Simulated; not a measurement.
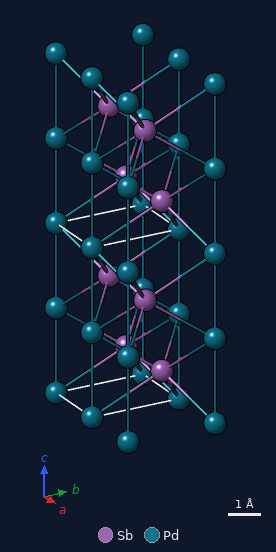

Reference structure: a symmetric starting cell of SbPd. Style: ball-and-stick. Shown: the cell of the calculation, repeated 2 × 1 × 2 with one cell outlined, slightly off an axis.

Computed with an electronic-structure code, DFT PBE, scalar-relativistic, plane waves, PAW. Settings: plane-wave cutoff 420 eV; k-point mesh 12 × 12 × 8; occupations gaussian; smearing width 0.1 eV; no spin polarisation.

Now this is done to it. The cell is strained by +0.1 % along c and +3.1 % across it (volume +6.3 %), the atoms keeping their fractional coordinates. No relaxation follows. The starting cell wasn't computed here and needn't be at equilibrium, so the pressure needn't be due to the change alone.

Q: What is the effect?

A: The pressure is −0.6 GPa (not all of it need come from the change, since the unchanged cell can be under pressure at this level too). The principal stresses (compression positive) are 0.9 GPa along c and −1.4 GPa across it. All forces vanish by symmetry. Some distances before and after: Pd–Sb 2.733 → 2.796 Å. The space group stays P6_3/mmc (No. 194).

The changed structure in the same view:

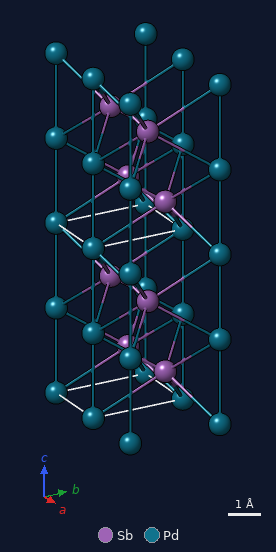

Timing: the PBE single point behind this (4 atoms in its input) took 32 s (wall time) on one thread (processor not recorded). The command was `dft run input.yaml --threads 1 --pin off --max-ram 1331MiB --backend cpu --events-out ev --progress --plain --runs-dir out`. The program was a development build.
